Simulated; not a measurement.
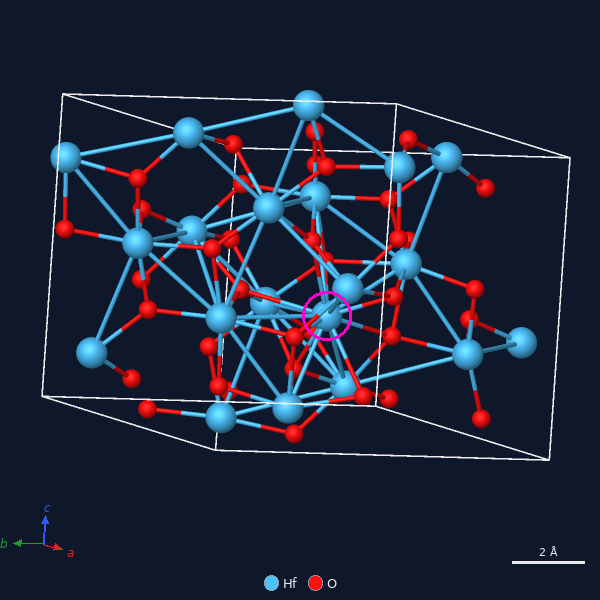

Crystal structure, ball-and-stick style, seen from a general direction. The wireframe shows the supercell. The host is HfO2, in a cell of 48 sites, and the cell carries a charge of +1. A ring marks the defect's site.

Question: How does this supercell depart from the perfect host?

Answer: An interstitial hafnium atom. It is bonded to eight Hf and eight O (about 2.9 to 3.4 Å to Hf, 2.1 to 2.6 Å to O). Some metal-metal contacts may not be counted.

Results below were computed with DFT PBEsol, scalar-relativistic, plane waves, PAW; the settings were 420 eV cutoff, a 2×2×2 sampling of the Brillouin zone, Gaussian smearing of 0.01 eV, collinear spins.

Question: Does the defective cell carry a moment?

Answer: Yes, a net moment of 1.0 μB per cell in this solution, though bands are partly filled on the k-mesh, so it needn't be a moment of the defect.

The atoms were relaxed in the host's cell with the program, DFT PBEsol, scalar-relativistic, plane waves, PAW.

Time and hardware: the PBEsol relaxation behind this (49 atoms in its input) took 12 min of wall time on 4 threads of Arm Neoverse V2, with a peak memory of 4.6 GiB. The machine was shared, and the program was a development build.
